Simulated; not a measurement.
System: Cd$_{2}$SeS.

Space group P3m1; the calculation finds a residual pressure of about −3 GPa at this fixed cell. The cell comes from a database of computed structures, not from a measurement.

Input file:

```
crystal:
  lattice:
    - [4.2976524075, 0.0, 0.0]
    - [-2.1488262038, 3.7218761616, 0.0]
    - [0.0, 0.0, 7.0078730001]
  atoms:
    - { symbol: Cd, position: [0.0, 0.0, 0.490227] }
    - { symbol: Cd, position: [0.33333333, 0.66666667, 0.009644] }
    - { symbol: Se, position: [0.33333333, 0.66666667, 0.625746] }
    - { symbol: S, position: [0.0, 0.0, 0.122382] }
basis:
  ecutwfc: 420
  fft_grid_basis: typed
kpoints:
  mp_grid: { grid: [9, 9, 4] }
hamiltonian:
  xc: pbesol
  pseudopotentials: { kind: paw }
scf:
  occupations: { method: gaussian, width: 0.05 }
output:
  forces: true
  stress: true
  eigenvalues: true
  bader: true
  write_density: true
  volumetric_format: npy
  elf: true
```

Run with:

```sh
dft run input.yaml --threads 1 --pin off --max-ram 2560MiB --backend cpu --events-out ev --progress --plain --runs-dir out
```

The picture shows the conventional cell (a = 4.30 Å, b = 4.30 Å, c = 7.01 Å, α = 90.00°, β = 90.00°, γ = 120.00°).

The calculation used DFT PBEsol, scalar-relativistic, plane waves, PAW.

How does the converged density differ from a superposition of free atoms?

Cd–S (2.58 Å): Δρ is +0.06 e/Å³ at the midpoint.
Cd–Se (2.66 Å): Δρ is +0.06 e/Å³ at the midpoint.
Over the whole cell, outside the masked cores, the largest gain, 0.1 e/Å³, lies 1.0 Å from a sulfur nucleus and 1.6 Å from a cadmium one, and the largest loss lies at the edge of the masked core of Cd.
The rearranged charge, half the integral of |Δρ|, is about 0.20 e an atom.
Bader charges: Cd +0.72 to +0.81, Se −0.70 and S −0.83 e.

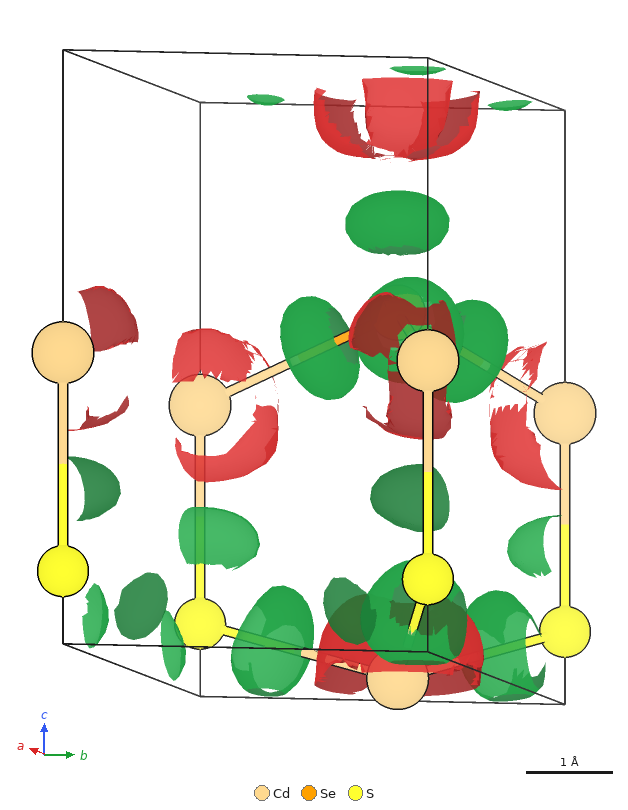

Computed deformation density: green surfaces at +0.04 and red ones at −0.04 e/Å³, in the conventional cell seen at an oblique angle (the regions close to the nuclei are left out).

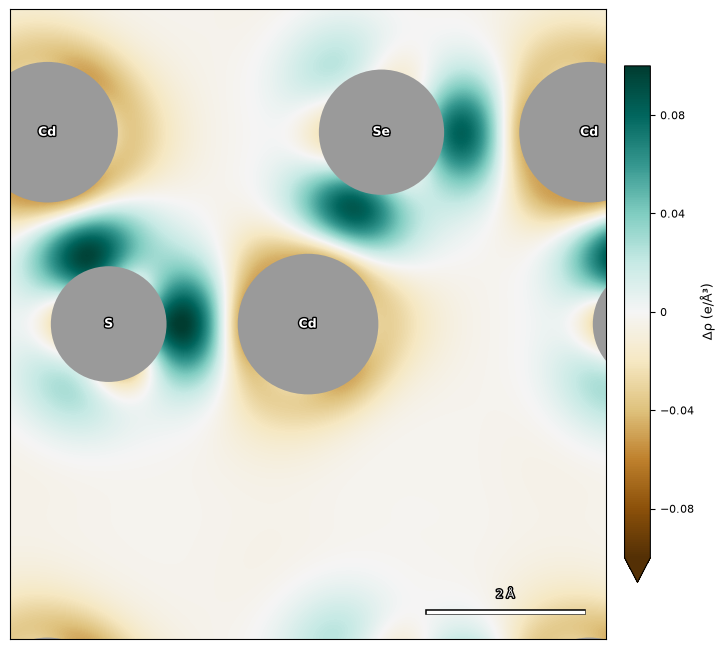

Computed deformation density: a map on the (110) plane of the conventional cell, with grey discs over the atomic cores.

Cores are masked to 0.9 Å (Cd), 0.8 Å (Se) and 0.7 Å (S).

In a PAW calculation such maps are meaningful between the atoms, not at the nuclei.

The run took 80 s on 1 thread of Arm Neoverse N1 (shared host), peak memory 0.42 GiB.
